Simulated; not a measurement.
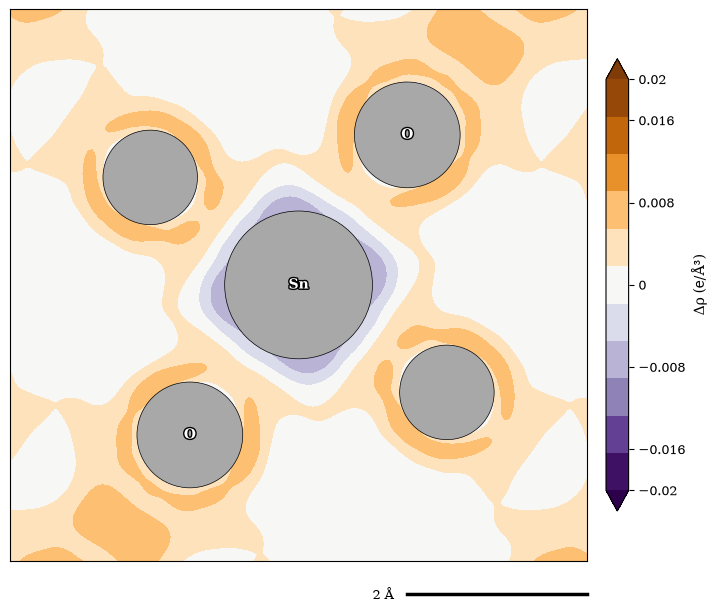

SnO$_{2}$. Difference of the valence pseudo-densities of two functionals at the same geometry, on the (111) plane of the calculation cell: REVPBE less BLYP.

Both computed with an electronic-structure code (plane waves, PAW), on the same k-point mesh. Grey discs cover the atomic cores.

```yaml
crystal:
  lattice:
    - [4.73800, 0.00000, 0.00000]
    - [0.00000, 4.73800, 0.00000]
    - [0.00000, 0.00000, 3.18650]
  atoms:
    - { symbol: Sn, position: [0.50000, 0.50000, 0.50000] }
    - { symbol: Sn, position: [0.00000, 0.00000, 0.00000] }
    - { symbol: O, position: [0.80710, 0.19290, 0.50000] }
    - { symbol: O, position: [0.69290, 0.69290, 0.00000] }
    - { symbol: O, position: [0.19290, 0.80710, 0.50000] }
    - { symbol: O, position: [0.30710, 0.30710, 0.00000] }
```

**What does the difference map show?**

Against BLYP, REVPBE gives more density around O (+0.006 e/Å³ on average at 0.7 Å from the nucleus).

Wall-clock times with 6 atoms in the input: revPBE single point, 9.3 s; BLYP band structure, 20 s. They ran on 2 threads of Intel Xeon at 2.5 GHz (Skylake/Cascade Lake). The times give a sense of scale, and aren't a controlled comparison. The hosts were shared, and the program was a development build.
